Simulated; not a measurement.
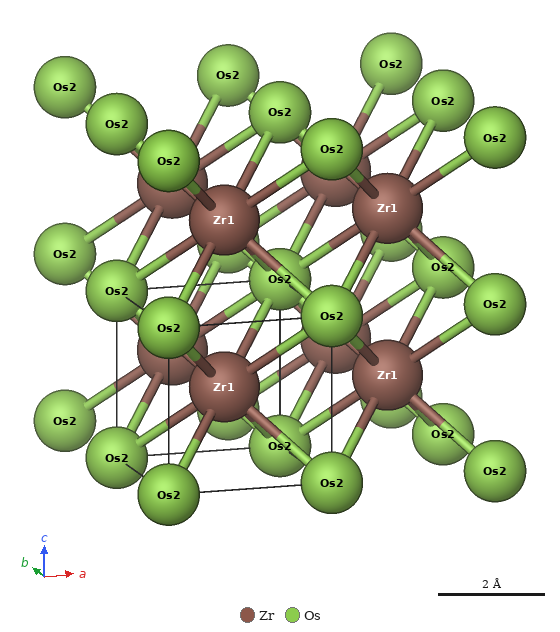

The starting point is crystalline ZrOs (set up in Pm-3m). The picture is a ball-and-stick view of the cell of the calculation, repeated 2 × 2 × 2 with one cell outlined, seen slightly off an axis.

Theory: DFT PBEsol, scalar-relativistic, plane waves, PAW. Settings: plane-wave cutoff 420 eV; k-point mesh 14 × 14 × 14; occupations gaussian; smearing width 0.1 eV; no spin polarisation.

The variant: Every zirconium atom is replaced by silicon, which gives SiOs. Cell and atoms are relaxed again (to zero pressure within 0.1 GPa, forces under 0.01 eV/Å).

The input:
```yaml
crystal:
  lattice:
    - [2.9319843847, 0.0, 0.0]
    - [0.0, 2.9319843847, 0.0]
    - [0.0, 0.0, 2.9319843847]
  atoms:
    - { symbol: Si, position: [0.5, 0.5, 0.5] }
    - { symbol: Os, position: [0.0, 0.0, 0.0] }
basis:
  ecutwfc: 420
kpoints:
  mp_grid: { grid: [14, 14, 14] }
hamiltonian:
  xc: pbesol
scf:
  occupations: { method: gaussian, width: 0.1 }
output:
  forces: true
  stress: true
  eigenvalues: true
  write_density: true
  write_potential: true
  elf: true
  volumetric_format: npy
relax:
  adjacent_minimum: "off"
  f_tol: 0.01
  max_steps: 60
  cell: { stress_tol: 0.1 }
```

Command:
```bash
dft run input.yaml --threads 1 --pin off --max-ram 2560MiB --backend cpu --events-out ev --progress --plain --runs-dir out
```

What is the effect?

The volume per atom goes from 17.12 to 12.63 Å³. The drawn cell changes as follows: a = b = c 3.247 → 2.934 Å (−9.6 %); the volume changes by −26.2 %. The space group stays Pm-3m (No. 221).

Drawn alike, the variant:

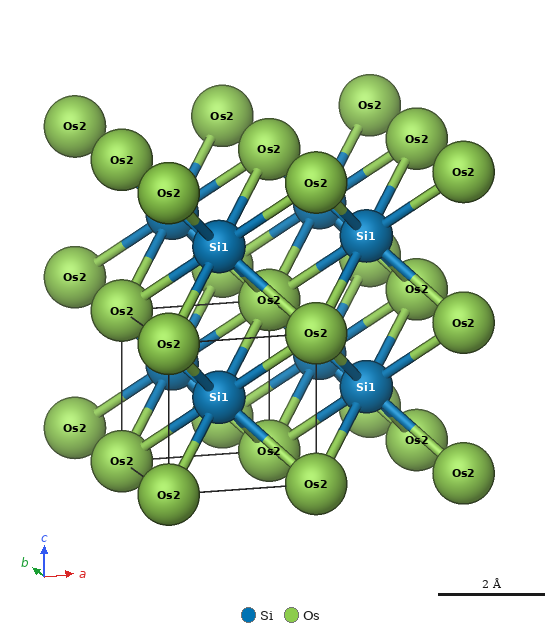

Cost: of two of the runs behind this (PBEsol cell relaxation; inputs of 2 atoms), the shorter took 11 s of wall time and the longer 22 s, on one thread of Arm Neoverse V1. The hosts were shared with other jobs. The program was a development build.
